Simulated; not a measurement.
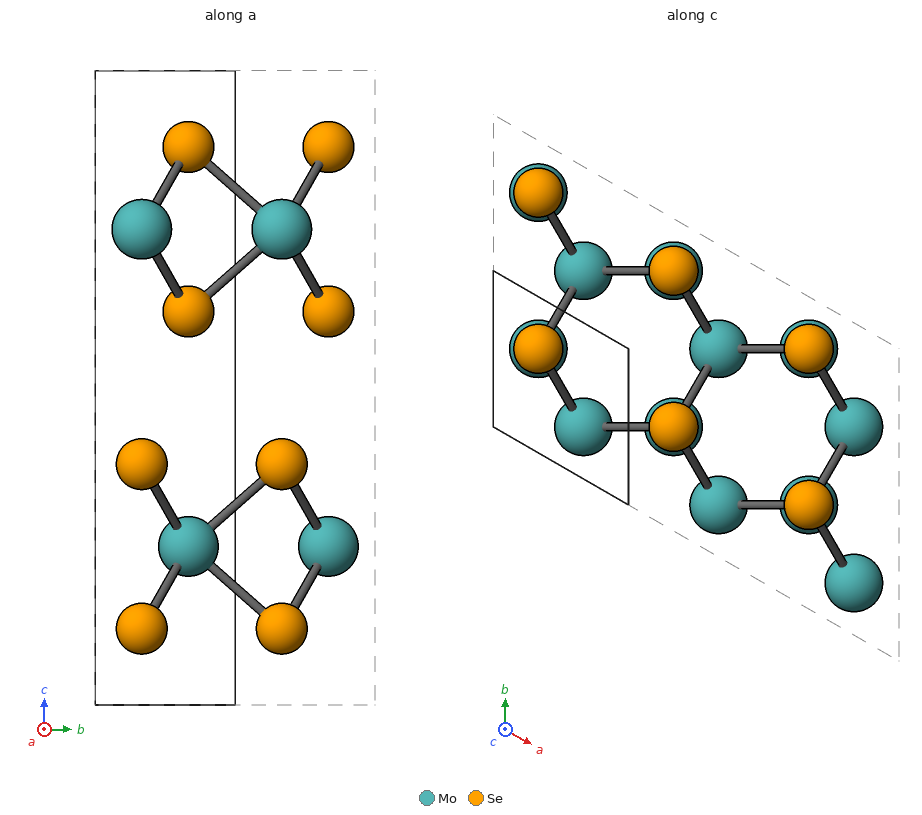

Crystal structure, ball-and-stick style, seen along the a axis and along the c axis. A block of 3×2×1 cells is shown, with one conventional unit cell in solid outline.

MoSe$_{2}$, space group P6_3/mmc (No. 194), a = 3.29 Å, b = 3.29 Å, c = 12.90 Å, α = 90.00°, β = 90.00°, γ = 120.00°.

The calculation used DFT PBE+D3(BJ), scalar-relativistic, plane waves, PAW, with plane waves to 420 eV, a 12×12×2 sampling of the Brillouin zone, Gaussian smearing of 0.02 eV, no spin polarisation.

### What does the calculation say: metal or gapped?

A semiconductor at this level, with a gap of 0.84 eV on the k-mesh (the true edges may lie between mesh points, so the gap can be somewhat smaller).

The initial geometry was a structure as deposited in the Crystallography Open Database. The atoms were relaxed in a fixed cell with the program, DFT PBE+D3(BJ), scalar-relativistic, plane waves, PAW.

Timing: a run of the PBE+D3(BJ) relaxation behind this (6 atoms in its input) took 56 s of wall time on one thread of Intel Xeon Platinum 8259CL (Skylake/Cascade Lake), with a peak memory of 0.58 GiB. The host was shared, and the program was a development build.
